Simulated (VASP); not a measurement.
**Run report: TiN, geometry relaxation (part 2 of 2)**

Continued. System: TiN (Fm-3m, 2 atoms in the cell). Method: Kohn-Sham DFT of a periodic cell, RPBE, VASP PAW PBE potentials, recommended, no spin polarisation (VASP 6.6.1); cutoff 600 eV, 16×16×16 k-mesh, methfessel-paxton of 0.1 eV. The structure derives from an entry of the Crystallography Open Database.

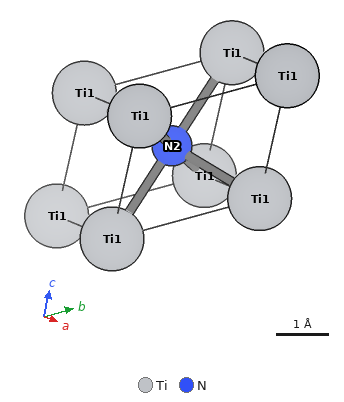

Figure 1. The geometry at step 1 of the log (ball-and-stick view of the cell of the calculation, seen slightly off an axis; atoms are numbered from 1 in the order of the input).

Parts of OUTCAR, continued:
```
  volume of cell :       19.03
 maximum number of plane-waves:       652
   NGX = 11   NGY = 11   NGZ = 11

--------------------------------------- Ionic step        1  -------------------------------------------

 number of electron      17.0000002 magnetization

 Free energy of the ion-electron system (eV)
  ---------------------------------------------------
  ext. energy  EPLUGINS =         0.00000000
  ---------------------------------------------------
  free energy    TOTEN  =       -18.66309108 eV

  energy without entropy =      -18.66175708  energy(sigma->0) =      -18.66264641

------------------------ aborting loop because EDIFF is reached ----------------------------------------

  FORCE on cell =-STRESS in cart. coord.  units (eV):
  Direction    XX          YY          ZZ          XY          YZ          ZX
  --------------------------------------------------------------------------------------
  -------------------------------------------------------------------------------------
  Total        0.8778017      0.8778017      0.8778017     -0.0000000     -0.0000000      0.0000000
  in kB       73.9067553     73.9067553     73.9067553     -0.0000000     -0.0000000      0.0000000
  external PRESSURE =      73.9067553 kB  Pullay stress =       0.0000000 kB

 VOLUME and BASIS-vectors are now :
 -----------------------------------------------------------------------------
  energy-cutoff  :      600.00
  volume of cell :       19.03
      direct lattice vectors                 reciprocal lattice vectors
     0.000000000  2.119000000  2.119000000    -0.235960359  0.235960359  0.235960359
     2.119000000  0.000000000  2.119000000     0.235960359 -0.235960359  0.235960359
     2.119000000  2.119000000  0.000000000     0.235960359  0.235960359 -0.235960359

 POSITION                                       TOTAL-FORCE (eV/Angst)
 -----------------------------------------------------------------------------------
      0.00000      0.00000      0.00000         0.000000      0.000000      0.000000
      2.11900      2.11900      2.11900         0.000000     -0.000000      0.000000
 -----------------------------------------------------------------------------------
    total drift:                                0.000000     -0.000000     -0.000000

  FREE ENERGIE OF THE ION-ELECTRON SYSTEM (eV)
  ---------------------------------------------------
  free  energy   TOTEN  =       -18.6630910805 eV

  energy  without entropy=      -18.6617570833  energy(sigma->0) =      -18.66264641

--------------------------------------- Ionic step        2  -------------------------------------------

 number of electron      16.9999999 magnetization

------------------------ aborting loop because EDIFF is reached ----------------------------------------

  FORCE on cell =-STRESS in cart. coord.  units (eV):
  Direction    XX          YY          ZZ          XY          YZ          ZX
  --------------------------------------------------------------------------------------
  -------------------------------------------------------------------------------------
  Total       -1.0839903     -1.0839903     -1.0839903      0.0000000     -0.0000000      0.0000000
  in kB      -85.7065882    -85.7065882    -85.7065882      0.0000000     -0.0000000      0.0000000
  external PRESSURE =     -85.7065882 kB  Pullay stress =       0.0000000 kB

 VOLUME and BASIS-vectors are now :
 -----------------------------------------------------------------------------
  energy-cutoff  :      600.00
  volume of cell :       20.26
      direct lattice vectors                 reciprocal lattice vectors
    -0.000000000  2.163867159  2.163867159    -0.231067789  0.231067789  0.231067789
     2.163867159 -0.000000000  2.163867159     0.231067789 -0.231067789  0.231067789
     2.163867159  2.163867159 -0.000000000     0.231067789  0.231067789 -0.231067789

 POSITION                                       TOTAL-FORCE (eV/Angst)
 -----------------------------------------------------------------------------------
      2.16387     -0.00000      2.16387        -0.000000     -0.000000     -0.000000
      2.16387      2.16387      2.16387         0.000000      0.000000      0.000000
 -----------------------------------------------------------------------------------
    total drift:                                0.000000     -0.000000      0.000000

  FREE ENERGIE OF THE ION-ELECTRON SYSTEM (eV)
  ---------------------------------------------------
  free  energy   TOTEN  =       -18.6549995246 eV

  energy  without entropy=      -18.6537693116  energy(sigma->0) =      -18.65458945

--------------------------------------- Ionic step        3  -------------------------------------------

 number of electron      17.0000003 magnetization

 Free energy of the ion-electron system (eV)
  ---------------------------------------------------
  ext. energy  EPLUGINS =         0.00000000
  ---------------------------------------------------
  free energy    TOTEN  =       -18.67486519 eV

  energy without entropy =      -18.67357339  energy(sigma->0) =      -18.67443459

 E-fermi :  11.2652     XC(G=0): -12.7652     alpha+bet :-18.8104

 val. band max:       11.2627867246   @ k =   0.4375   0.1875   0.0625
 cond. band min:      11.2662078474   @ k =   0.3750   0.1250   0.0000
 fundamental gap:      0.0034211228
 Fermi energy:        11.2651969412

 k-point     1 :       0.0000    0.0000    0.0000
  band No.  band energies     occupation
      1     -46.8066      2.00000
      2     -22.7348      2.00000
      3     -22.7348      2.00000
      4     -22.7348      2.00000
      5      -5.7897      2.00000
      6       9.2249      2.00000
      7       9.2249      2.00000
      8       9.2249      2.00000
      9      10.6656      2.00000
     10      10.6656      2.00000
     11      10.6656      2.00000
     12      11.8056     -0.00000

 k-point     2 :       0.0625    0.0000    0.0000
  band No.  band energies     occupation
      1     -46.8034      2.00000
      2     -22.7580      2.00000
      3     -22.7368      2.00000
      4     -22.7368      2.00000
      5      -5.7171      2.00000
      6       8.7883      2.00000
      7       8.9049      2.00000
      8       8.9049      2.00000
      9      10.7765      2.00000
     10      10.7765      2.00000
     11      10.8835      2.00000
     12      12.1374     -0.00000

 k-point     3 :       0.1250    0.0000    0.0000
  band No.  band energies     occupation
      1     -46.7942      2.00000
      2     -22.8235      2.00000
      3     -22.7424      2.00000
      4     -22.7424      2.00000
      5      -5.5062      2.00000
      6       7.8804      2.00000
      7       8.2695      2.00000
      8       8.2695      2.00000
      9      11.0090      2.00175
     10      11.0090      2.00175
     11      11.2268      1.59999
     12      12.8968     -0.00000

 k-point     4 :       0.1875    0.0000    0.0000
  band No.  band energies     occupation
      1     -46.7804      2.00000
      2     -22.9202      2.00000
      3     -22.7508      2.00000
      4     -22.7508      2.00000
      5      -5.1776      2.00000
      6       6.8333      2.00000
      7       7.6087      2.00000
      8       7.6087      2.00000
      9      11.3267      0.14667
     10      11.3267      0.14666
     11      11.5587     -0.00027
     12      13.7952      0.00000

 k-point     5 :       0.2500    0.0000    0.0000
  band No.  band energies     occupation
      1     -46.7641      2.00000
      2     -23.0323      2.00000
      3     -22.7606      2.00000
      4     -22.7606      2.00000
      5      -4.7643      2.00000
      6       5.7858      2.00000
      7       7.0183      2.00000
      8       7.0184      2.00000
      9      11.7122     -0.00000
     10      11.7122     -0.00000
     11      11.9222     -0.00000
     12      14.6948      0.00000

 [... the levels of 18 k-points are left out ...]

 k-point    24 :      -0.0625    0.0625    0.0000
  band No.  band energies     occupation
      1     -46.7982      2.00000
      2     -22.7902      2.00000
      3     -22.7492      2.00000
      4     -22.7359      2.00000
      5      -5.5997      2.00000
      6       8.1777      2.00000
      7       8.4137      2.00000
      8       8.7191      2.00000
      9      10.7780      2.00000
     10      11.0496      2.00935
     11      11.1588      2.06105
     12      12.2210     -0.00000

 [... further k-points ...]

------------------------ aborting loop because EDIFF is reached ----------------------------------------

  FORCE on cell =-STRESS in cart. coord.  units (eV):
  Direction    XX          YY          ZZ          XY          YZ          ZX
  --------------------------------------------------------------------------------------
  -------------------------------------------------------------------------------------
  Total       -0.0021740     -0.0021740     -0.0021740      0.0000000      0.0000000     -0.0000000
  in kB       -0.1781365     -0.1781365     -0.1781365      0.0000000      0.0000000     -0.0000000
  external PRESSURE =      -0.1781365 kB  Pullay stress =       0.0000000 kB

 VOLUME and BASIS-vectors are now :
 -----------------------------------------------------------------------------
  energy-cutoff  :      600.00
  volume of cell :       19.55
      direct lattice vectors                 reciprocal lattice vectors
    -0.000000000  2.138259187  2.138259187    -0.233835076  0.233835076  0.233835076
     2.138259187 -0.000000000  2.138259187     0.233835076 -0.233835076  0.233835076
     2.138259187  2.138259187 -0.000000000     0.233835076  0.233835076 -0.233835076

 POSITION                                       TOTAL-FORCE (eV/Angst)
 -----------------------------------------------------------------------------------
      0.00000      0.00000      0.00000         0.000000      0.000000      0.000000
      2.13826      2.13826      2.13826        -0.000000      0.000000     -0.000000
 -----------------------------------------------------------------------------------
    total drift:                                0.000000     -0.000000     -0.000000

  FREE ENERGIE OF THE ION-ELECTRON SYSTEM (eV)
  ---------------------------------------------------
  free  energy   TOTEN  =       -18.6748651862 eV

  energy  without entropy=      -18.6735733950  energy(sigma->0) =      -18.67443459

 reached required accuracy - stopping structural energy minimisation
```

CONTCAR:
```
TiN
   1.00000000000000
    -0.0000000000000000    2.1382591869780652    2.1382591869780652
     2.1382591869780652   -0.0000000000000000    2.1382591869780652
     2.1382591869780652    2.1382591869780652   -0.0000000000000000
  Ti              N
     1     1
Direct
     0.0000000000000000    0.0000000000000000    0.0000000000000000
     0.5000000000000000    0.5000000000000000    0.5000000000000000

  0.00000000E+00  0.00000000E+00  0.00000000E+00
  0.00000000E+00  0.00000000E+00  0.00000000E+00
```

Trajectory as extended XYZ (Å, eV, eV/Å), 3 frames, from step=0 to step=2:
```
2
Lattice="0.0000 2.1190 2.1190 2.1190 0.0000 2.1190 2.1190 2.1190 0.0000" Properties=species:S:1:pos:R:3:forces:R:3 step=0 energy=-18.66309
Ti    0.0000    0.0000    0.0000    0.0000   0.0000   0.0000
N     2.1190    2.1190    2.1190    0.0000   0.0000   0.0000
2
Lattice="-0.0000 2.1639 2.1639 2.1639 -0.0000 2.1639 2.1639 2.1639 -0.0000" Properties=species:S:1:pos:R:3:forces:R:3 step=1 energy=-18.65500
Ti    2.1639    0.0000    2.1639    0.0000   0.0000   0.0000
N     2.1639    2.1639    2.1639    0.0000   0.0000   0.0000
2
Lattice="-0.0000 2.1383 2.1383 2.1383 -0.0000 2.1383 2.1383 2.1383 -0.0000" Properties=species:S:1:pos:R:3:forces:R:3 step=2 energy=-18.67487
Ti    0.0000    0.0000    0.0000    0.0000   0.0000   0.0000
N     2.1383    2.1383    2.1383    0.0000   0.0000   0.0000
```

This output came from the following input.

INCAR:
```
ALGO = Normal ; EDIFF = 1E-6
EDIFFG = -0.01 ; ENCUT = 600
GGA = RP ; IBRION = 2
ISIF = 3 ; ISMEAR = 1
LASPH = T ; LCHARG = F
LREAL = F ; LWAVE = F
NELM = 80 ; NSW = 90
PREC = Accurate ; SIGMA = 0.1
```

KPOINTS:
```
k-points
0
Gamma
  16 16 16
```

POSCAR:
```
TiN
1.0
    0.0000000000      2.1190000000      2.1190000000
    2.1190000000      0.0000000000      2.1190000000
    2.1190000000      2.1190000000      0.0000000000
Ti N
1 1
Direct
    0.0000000000      0.0000000000      0.0000000000
    0.5000000000      0.5000000000      0.5000000000
```

Run as:
```bash
cat potpaw_PBE.64/Ti_sv/POTCAR potpaw_PBE.64/N/POTCAR > POTCAR
mpirun -np 1 vasp_std > vasp.out
```

Key numbers:

```csv
quantity,value
outcome,converged
space group (tolerance 0.01 Å),Fm-3m (225)
electrons treated,17
free energy,−18.6749 eV
Fermi energy,11.265 eV
gap on the k-point mesh,none (metallic)
pressure,−0.02 GPa
final volume,19.55 Å³
largest force (length of the vector) at the end,under 0.001 eV/Å
final cell,"a = 3.024 Å, b = 3.024 Å, c = 3.024 Å, α = 60.00°, β = 60.00°, γ = 60.00°"
hardware,"1 thread of Intel Xeon @ 2.90GHz (Ice Lake), 64 GiB of memory available, shared host"
wall time,95 s
peak memory,0.17 GiB
```

Notes:

The cell holds an odd number of electrons but the run has no spin polarisation.
